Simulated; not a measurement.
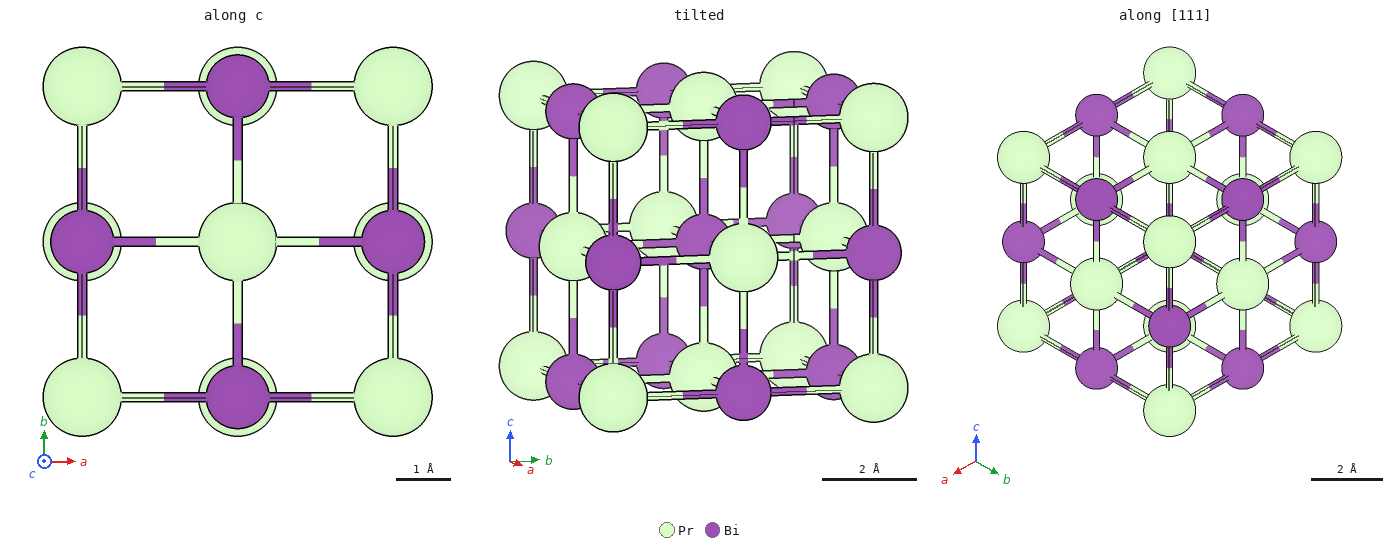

We look at a ball-and-stick model of the crystal along the c axis, slightly off an axis and along [111]. Lines trace the edges of the conventional unit cell.

The cell is given by a = 5.832 Å, b = 5.832 Å, c = 5.832 Å, α = 90.00°, β = 90.00°, γ = 90.00°.

Question: Which compound is drawn?

Answer: PrBi. The cell holds 4 Pr, 4 Bi, counting shared atoms by their share.

Question: What is the Hermann-Mauguin symbol of the space group?

Answer: Fm-3m (No. 225), with Pr on 4a and Bi on 4b.

Question: Which known structure type is this?

Answer: Rock salt (NaCl type).

The initial geometry was a structure as deposited in the Crystallography Open Database. The cell was then strained or its atoms displaced on purpose. A calculation with the program used it as input.

At this level of theory the cell isn't at rest (compressed, at 28 GPa), so its distances can differ from those at equilibrium, the more so the softer the solid.

Timing: the run behind this (2 atoms in its input) took 1.6 s on one thread of Arm Neoverse V2, with a peak memory of 0.33 GiB. The host was shared, and the program was a development build.
